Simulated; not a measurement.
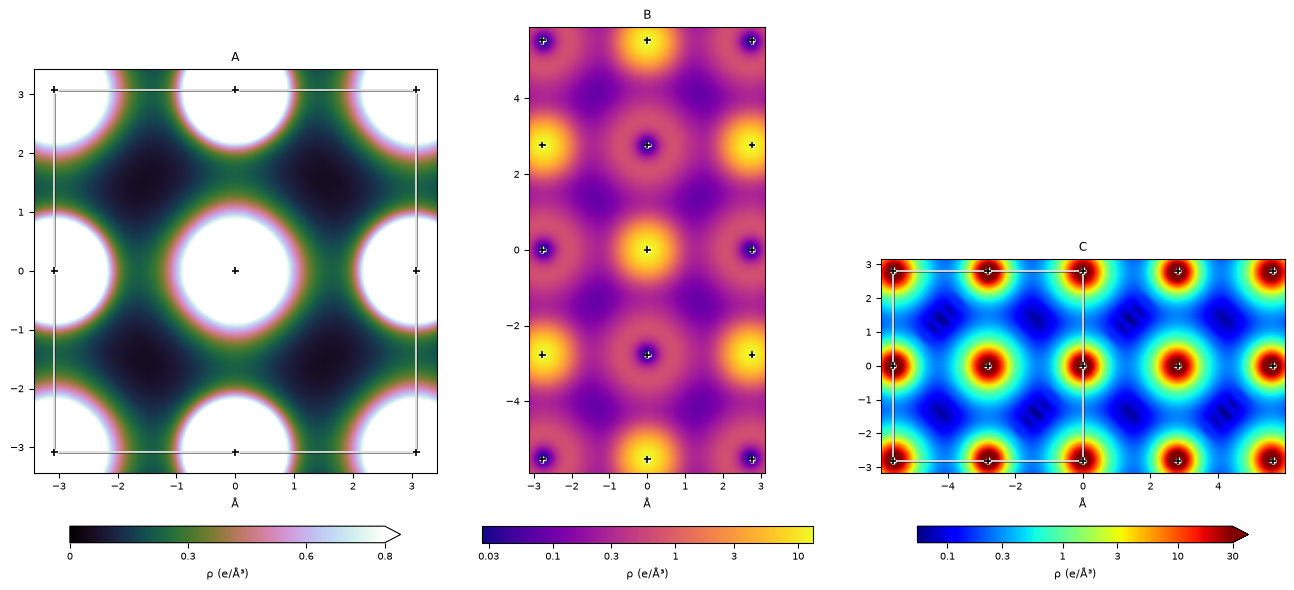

The valence pseudo-density of 3 systems, each on a plane through atoms (crosses mark nuclei in the plane).

All numbers below come from Kohn-Sham DFT of a periodic cell, HSE06 form with a typed share of exact exchange, built-in PAW.

System 1: InTe, the (100) plane of the conventional cell. Space group Fm-3m.

```xyz
8
Lattice="6.1600 0.0000 0.0000 0.0000 6.1600 0.0000 0.0000 0.0000 6.1600" Properties=species:S:1:pos:R:3 pbc="T T T"
Te    3.0800    0.0000    0.0000
Te    0.0000    3.0800    0.0000
Te    0.0000    0.0000    3.0800
Te    3.0800    3.0800    3.0800
In    0.0000    0.0000    0.0000
In    3.0800    3.0800    0.0000
In    3.0800    0.0000    3.0800
In    0.0000    3.0800    3.0800
```

System 2: GeSe, the (100) plane of the conventional cell. Space group Fm-3m; a structure from a database of computed crystals, not necessarily the ambient phase.

```
Se Ge
1.0
     5.61691    0.00000    0.00000
     0.00000    5.61691    0.00000
     0.00000    0.00000    5.61691
Se Ge
4 4
Direct
  0.50000 0.00000 0.00000
  0.00000 0.50000 0.00000
  0.00000 0.00000 0.50000
  0.50000 0.50000 0.50000
  0.00000 0.00000 0.00000
  0.50000 0.50000 0.00000
  0.50000 0.00000 0.50000
  0.00000 0.50000 0.50000
```

System 3: InP, the (001) plane of the conventional cell. Space group Fm-3m; a structure from a database of computed crystals, not necessarily the ambient phase.

```
CELL_PARAMETERS angstrom
5.53767 0.00000 0.00000
0.00000 5.53767 0.00000
0.00000 0.00000 5.53767
ATOMIC_POSITIONS crystal
In 0.00000 0.00000 0.00000
In 0.50000 0.50000 0.00000
In 0.50000 0.00000 0.50000
In 0.00000 0.50000 0.50000
P 0.50000 0.00000 0.00000
P 0.00000 0.50000 0.00000
P 0.00000 0.00000 0.50000
P 0.50000 0.50000 0.50000
```

> Match each panel to its system.

Panel A is system 1, InTe: the plane holds Te and In. In–Te (3.08 Å): the density is about 0.24 e/Å³ at the midpoint. Panel B is system 3, InP: the plane holds In and P. In–P (2.77 Å): the density is about 0.3 e/Å³ at the midpoint. Panel C is system 2, GeSe: the plane holds Se and Ge. Ge–Se (2.81 Å): ρ at the midpoint is about 0.28 e/Å³.

Run times: 3 timed runs behind this (inputs of 2 atoms) took 7.2 to 9.8 s of wall time each, on 2 threads of Arm Neoverse V2. Launch command: `dft run input.yaml --threads 2 --pin off --max-ram 5632MiB --backend cpu --events-out ev --progress --plain --runs-dir out`. The hosts were shared with other jobs. The program was a development build.
